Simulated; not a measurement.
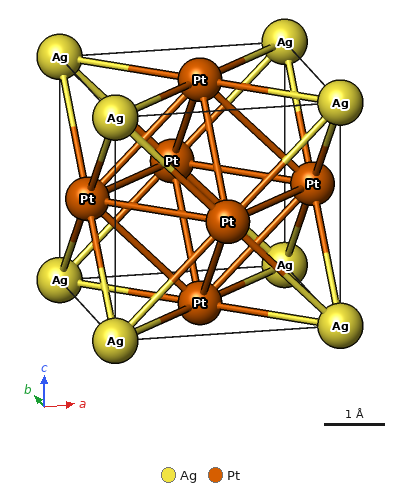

The structure (ball-and-stick view of the cell of the calculation, seen slightly off an axis). An atom can appear more than once, as a periodic image. Near neighbours in the periodic cell (some may lie outside the picture): Ag has 12 Pt at 2.76 Å; Pt has 4 Ag at 2.76 Å and 8 Pt at 2.76 Å.

# Run report: AgPt$_{3}$, band-structure calculation (part 1 of 2)

- system: AgPt$_{3}$ (Pm-3m, 4 atoms in the cell)
- method: DFT, LDA, all-electron LAPW, scalar-relativistic, no spin polarisation

The structure derives from an entry of the Crystallography Open Database.

Output
```
Ag: projections on atomic orbitals take those of the free atom 1s2 2s2 2p6 3s2 3p6 3d10 4s2 4p6 4d10 5s1, of charge +0.00 (hamiltonian.pseudopotentials.projection_atoms)
Pt: projections on atomic orbitals take those of the free atom 1s2 2s2 2p6 3s2 3p6 3d10 4s2 4p6 4d10 4f14 5s2 5p6 5d9 6s1, of charge +0.00 (hamiltonian.pseudopotentials.projection_atoms)
LAPW: plane waves up to 8.785 Å⁻¹, error target 5.0e-4 eV per atom; small_component_spin mean_spin; Ag in spheres of 1.379 Å, 29 of its electrons in bands, Dirac shells []; Pt in spheres of 1.379 Å, 42 of its electrons in bands, Dirac shells [] (how accurate: hamiltonian.pseudopotentials.lapw.basis_error, Limitations)
Engine: dft, x86_64-unknown-linux-gnu
Pseudopotentials: kind: all_electron
Pseudopotential: Ag, LAPW, valence charge 29, lapw/all_electron/scalar/gaussian/Ag, Koelling and Harmon's equation, gaussian nucleus
Pseudopotential: Pt, LAPW, valence charge 42, lapw/all_electron/scalar/gaussian/Pt, Koelling and Harmon's equation, gaussian nucleus
Functional definition: SPW92
  exchange = slater_x
  correlation = pw_c
Crystal: 4 atoms, lattice volume = 59.319 Å³
Basis set: ecut = 294.07171319591384 eV, 691 PW (Γ), exchange–correlation at level 2
Bands: 93, of which v1, the nominal top of the filled ones, is band 78 counted from 1 (77 counted from 0)
Symmetry: 48 space group operations
Space group: Pm-3m (ITA 221), of the structure as read, at distance tolerance 3.9e-5 Å
k-points: 35 of 729
Non-local potential: Ag, projectors of the file, none
Non-local potential: Pt, projectors of the file, none
Initial density: superposition of atomic densities (chi_scale 0.1, normalization cell, long waves kept (reshape's long-wave potential 0.00 eV rms))
Initial wavefunctions: plane waves of lowest kinetic energy (no species holds an atomic orbital)
Functional: x = slater, c = lda
iter 1 solved again at ethr=1.77e-4 eV; its pass at ethr=1.00e-1 eV (dr2=2.75e-1 eV) is discarded
SCF iter   1: F=—  HF=-1646563.901023 eV  |F-HF|=—  |Δ(HF+E_count)|=         —  Δρ=2.96e-2  dr2=2.75e-1  ethr=1.77e-4  ⟨swp⟩=2.9  Hψ=20179  notcnv=0
preconditioner: auto → Kerker (q_TF=auto, 3.202 Å⁻¹)  [metal: Δε(μ)=0.075 eV  Ē_g=14.284 eV  σ=0.080 eV  W_gap=0.23  n_scr=26 (ndim 8)  ℏωp=30.9 eV  f_vac=0.004  D(μ)=3.10/eV (n_scr^D=26)]
iter 2 solved again at ethr=1.07e-5 eV; its pass at ethr=1.77e-4 eV (dr2=1.66e-2 eV) is discarded
SCF iter   2: F=—  HF=-1646562.592397 eV  |F-HF|=—  |Δ(HF+E_count)|=    1.31e0  Δρ=6.11e-3  dr2=1.66e-2  ethr=1.07e-5  ⟨swp⟩=2.0  Hψ=16716  notcnv=0
SCF iter   3: F=—  HF=-1646562.457204 eV  |F-HF|=—  |Δ(HF+E_count)|=   1.35e-1  Δρ=8.04e-3  dr2=4.72e-2  ethr=1.07e-5  ⟨swp⟩=2.0  Hψ=9507  notcnv=0
SCF iter   4: F=—  HF=-1646562.438678 eV  |F-HF|=—  |Δ(HF+E_count)|=         —  Δρ=4.88e-3  dr2=1.33e-2  ethr=1.07e-5  ⟨swp⟩=2.0  Hψ=9330  notcnv=0
the basis was enlarged: its passes take 1.4 MiB over the memory plan, 1 of 1 planned eigensolver slots
SCF iter   5: F=—  HF=-1646562.434809 eV  |F-HF|=—  |Δ(HF+E_count)|=   3.87e-3  Δρ=3.18e-3  dr2=9.01e-3  ethr=8.56e-6  ⟨swp⟩=2.0  Hψ=8813  notcnv=0
SCF iter   6: F=—  HF=-1646562.434173 eV  |F-HF|=—  |Δ(HF+E_count)|=   6.36e-4  Δρ=1.54e-3  dr2=2.19e-3  ethr=5.82e-6  ⟨swp⟩=2.0  Hψ=9158  notcnv=0
SCF iter   7: F=—  HF=-1646562.434021 eV  |F-HF|=—  |Δ(HF+E_count)|=   1.53e-4  Δρ=3.40e-4  dr2=1.19e-4  ethr=1.41e-6  ⟨swp⟩=2.0  Hψ=9503  notcnv=0
SCF iter   8: F=—  HF=-1646562.433998 eV  |F-HF|=—  |Δ(HF+E_count)|=   2.26e-5  Δρ=1.60e-4  dr2=2.26e-5  ethr=7.69e-8  ⟨swp⟩=2.0  Hψ=9503  notcnv=0
SCF iter   9: F=—  HF=-1646562.433996 eV  |F-HF|=—  |Δ(HF+E_count)|=   1.76e-6  Δρ=5.49e-5  dr2=3.82e-6  ethr=1.46e-8  ⟨swp⟩=2.0  Hψ=9503  notcnv=0
SCF iter  10: F=—  HF=-1646562.433995 eV  |F-HF|=—  |Δ(HF+E_count)|=   9.25e-7  Δρ=1.76e-5  dr2=1.92e-7  ethr=2.46e-9  ⟨swp⟩=2.0  Hψ=9503  notcnv=0
SCF iter  11: F=—  HF=-1646562.433995 eV  |F-HF|=—  |Δ(HF+E_count)|=   4.98e-8  Δρ=7.16e-6  dr2=2.57e-8  ethr=1.24e-10  ⟨swp⟩=2.0  Hψ=9503  notcnv=0
SCF iter  12: F=-1646562.433995 eV  HF=-1646562.433995 eV  |F-HF|=2.77e-8  |Δ(HF+E_count)|=   3.03e-8  Δρ=1.85e-6  dr2=2.38e-9  ethr=1.99e-11 (applied; sched 1.66e-11)  ⟨swp⟩=2.0  Hψ=9504  notcnv=0
SCF 1 converged in 12 iterations: F = -1646562.433995 eV  dr2 = 2.38e-9
```

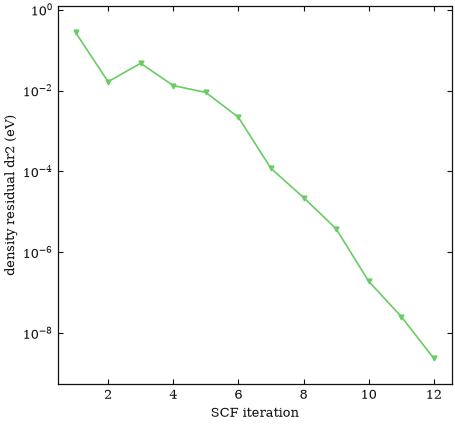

Convergence of the self-consistent field: density residual dr2 against the SCF iteration. The residual comes down, with one marked jump up, by a factor of about 3, at step 3.

```
NSCF: frozen V_eff on 99 k-points
SCF converged after 12 iterations
Free energy (F): -1646562.433995 eV
Harris-Foulkes:  -1646562.433995 eV  (|F-HF|=2.77e-8)
Internal energy: -1646562.364855 eV  (E = F + TS)
E sigma→0 (E₀):  -1646562.399425 eV
Entropy (-TS):   -0.069140 eV (-17.285 meV/atom)
Fermi energy:    27.068482 eV
--- Per-component energies (eV) ---
  E_band       = -13447.818822
  E_kinetic    = 1856322.091602
  E_xc         = -32176.139952
  E_electrostatic = -3470708.316506  (all electrons and nuclei)
  E_smearing   = -0.069140  (= −TS)
  E_closure    = 0.000000  (closes the sum)
  E_atoms      = -1646536.054429  (free atoms, spherical and without spin; not in F)
  Σ components = -1646562.433995   (vs F -1646562.433995, Δ=0.00e0)
  Basis errors (estimates in eV, not in F): energy 1.1e-4 per atom: plane waves 8.5e-5 (4.3e-5 summed), levels above the bands 1.3e-99, relativity 5.3e-9, radial functions 2.0e-5, core shells 1.2e-7; eigenvalues (radial functions only) 5.9e-7; not estimated: angular momenta, meshes, grids; target (lapw.basis_error) 5.0e-4; muffin-tin radii Ag 1.379 Å, Pt 1.379 Å
--- Forces (eV/Å), atoms counted from 1 ---
  atom   1  Ag    -0.00000000    -0.00000000     0.00000000
  atom   2  Pt     0.00000000     0.00000000     0.00000000
  atom   3  Pt     0.00000000    -0.00000000     0.00000000
  atom   4  Pt     0.00000000    -0.00000000    -0.00000000
  max |Σ_I F_I| component: 1.32e-29 eV/Å
--- Stress (GPa, compression-positive) ---
        2.314705       0.000000       0.000000
        0.000000       2.314705      -0.000000
        0.000000      -0.000000       2.314705
  P = ⅓ Tr σ = 2.3147 GPa (23.147 kbar)
--- Band table (eV; the first three rows and the last of 35) ---
  k-point 0: bands = ["-328.2404", "-328.2404", "-328.2404", "-328.2318", "-328.2318", "-275.6439", "-275.6439", "-275.6439", "-275.6439", "-275.6439", "-275.6439", "-275.5955", "-275.5955", "-275.5955", "-275.5887", "-275.5887", "-275.5887", "-275.5838", "-275.5838", "-275.5838", "-71.2819", "-71.2458", "-71.2458", "-64.5663", "-39.8606", "-39.8606", "-39.8606", "-39.8536", "-39.8515", "-39.8515", "-39.8332", "-39.8332", "-39.8332", "-39.8325", "-39.8325", "-39.8325", "-39.8140", "-39.8140", "-39.8140", "-39.7911", "-39.7911", "-39.7911", "-39.7904", "-39.7904", "-39.7904", "-28.1352", "-28.1352", "-28.1352", "-25.5868", "-25.5868", "-25.5868", "-25.3413", "-25.3413", "-25.3413", "-25.2433", "-25.2433", "-25.2433", "17.2168", "19.9989", "19.9989", "20.1747", "20.4268", "20.4268", "20.4268", "22.9772", "22.9772", "22.9772", "24.6843", "24.6843", "26.4938", "26.4938", "26.4938", "26.6554", "26.6554", "27.3967", "27.8451", "27.8451", "27.8451", "28.9837", "28.9837", "28.9837", "35.7449", "35.7449", "37.2175", "38.4326", "38.4326", "38.4326", "38.9861", "38.9861", "38.9861", "42.2941", "46.9845", "46.9845"]
  k-point 1: bands = ["-328.2404", "-328.2404", "-328.2404", "-328.2318", "-328.2318", "-275.6439", "-275.6439", "-275.6439", "-275.6439", "-275.6439", "-275.6439", "-275.5955", "-275.5955", "-275.5955", "-275.5887", "-275.5887", "-275.5887", "-275.5838", "-275.5838", "-275.5838", "-71.2810", "-71.2467", "-71.2458", "-64.5663", "-39.8606", "-39.8606", "-39.8606", "-39.8536", "-39.8515", "-39.8515", "-39.8332", "-39.8332", "-39.8332", "-39.8325", "-39.8325", "-39.8325", "-39.8140", "-39.8140", "-39.8140", "-39.7911", "-39.7911", "-39.7911", "-39.7904", "-39.7904", "-39.7904", "-28.1348", "-28.1348", "-28.1348", "-25.5816", "-25.5816", "-25.5777", "-25.3429", "-25.3429", "-25.3418", "-25.2544", "-25.2475", "-25.2475", "17.3803", "20.0742", "20.1089", "20.2815", "20.4896", "20.5233", "20.5233", "22.8869", "23.0471", "23.0471", "24.5731", "24.7127", "26.0516", "26.0516", "26.4775", "26.4842", "26.6088", "27.2510", "27.2576", "27.2576", "27.8455", "28.2033", "29.9241", "29.9241", "35.5724", "35.9546", "37.5966", "38.4528", "38.4528", "38.7419", "38.8439", "39.1687", "39.1687", "42.5288", "46.5815", "47.0324"]
  k-point 2: bands = ["-328.2404", "-328.2404", "-328.2404", "-328.2318", "-328.2318", "-275.6439", "-275.6439", "-275.6439", "-275.6439", "-275.6439", "-275.6439", "-275.5955", "-275.5955", "-275.5955", "-275.5887", "-275.5887", "-275.5887", "-275.5838", "-275.5838", "-275.5838", "-71.2782", "-71.2494", "-71.2457", "-64.5664", "-39.8606", "-39.8606", "-39.8606", "-39.8534", "-39.8517", "-39.8515", "-39.8332", "-39.8331", "-39.8331", "-39.8326", "-39.8326", "-39.8325", "-39.8140", "-39.8140", "-39.8140", "-39.7911", "-39.7910", "-39.7910", "-39.7905", "-39.7905", "-39.7904", "-28.1340", "-28.1340", "-28.1337", "-25.5674", "-25.5674", "-25.5513", "-25.3478", "-25.3478", "-25.3429", "-25.2858", "-25.2584", "-25.2584", "17.8563", "20.2544", "20.4127", "20.5938", "20.6729", "20.8097", "20.8097", "22.6337", "23.2376", "23.2376", "24.2578", "24.7940", "25.0820", "25.0820", "25.9729", "26.4350", "26.4615", "26.5658", "26.5658", "26.6672", "26.8934", "27.8466", "31.4036", "31.4036", "35.1806", "35.4991", "38.0192", "38.0192", "38.5749", "39.1298", "39.6513", "40.1124", "40.1124", "43.1954", "45.7760", "46.7272"]
  k-point 34: bands = ["-328.2404", "-328.2404", "-328.2404", "-328.2318", "-328.2318", "-275.6439", "-275.6439", "-275.6439", "-275.6439", "-275.6439", "-275.6439", "-275.5955", "-275.5955", "-275.5955", "-275.5887", "-275.5887", "-275.5887", "-275.5838", "-275.5838", "-275.5838", "-71.2584", "-71.2573", "-71.2573", "-64.5663", "-39.8619", "-39.8619", "-39.8580", "-39.8523", "-39.8522", "-39.8522", "-39.8344", "-39.8344", "-39.8344", "-39.8314", "-39.8314", "-39.8314", "-39.8153", "-39.8134", "-39.8134", "-39.7912", "-39.7912", "-39.7912", "-39.7903", "-39.7903", "-39.7903", "-28.1388", "-28.1388", "-28.1383", "-25.7286", "-25.5019", "-25.5002", "-25.5002", "-25.3082", "-25.3082", "-25.2282", "-25.2282", "-25.2273", "19.7779", "19.8492", "19.8492", "20.4007", "22.4426", "22.4426", "22.8085", "22.9299", "22.9299", "23.3439", "23.3439", "23.4596", "25.4102", "25.7080", "25.7080", "26.1589", "26.3087", "26.3087", "26.7527", "26.7527", "27.4046", "27.5155", "27.9911", "27.9911", "32.6754", "32.6754", "33.1714", "34.4993", "41.8961", "41.9519", "41.9968", "41.9968", "45.6866", "45.7715", "45.7715", "46.2054"]
--- Löwdin populations: 4 sites ---
  site symbol       q [e]
     0     Ag     46.5882
     1     Pt     77.9607
     2     Pt     77.9607
     3     Pt     77.9607
  spilling = 0.001885 (of n_electrons = 281.000000)
```

Timing: the run behind this (4 atoms in its input) took 4.3 min of wall time on one thread of AMD EPYC 7R43 (Zen 3), with a peak memory of 0.87 GiB. Command: `dft run input.yaml --threads 1 --pin off --max-ram 4096MiB --backend cpu --events-out ev --progress --plain --runs-dir out`. The host was shared, and the program was a development build.
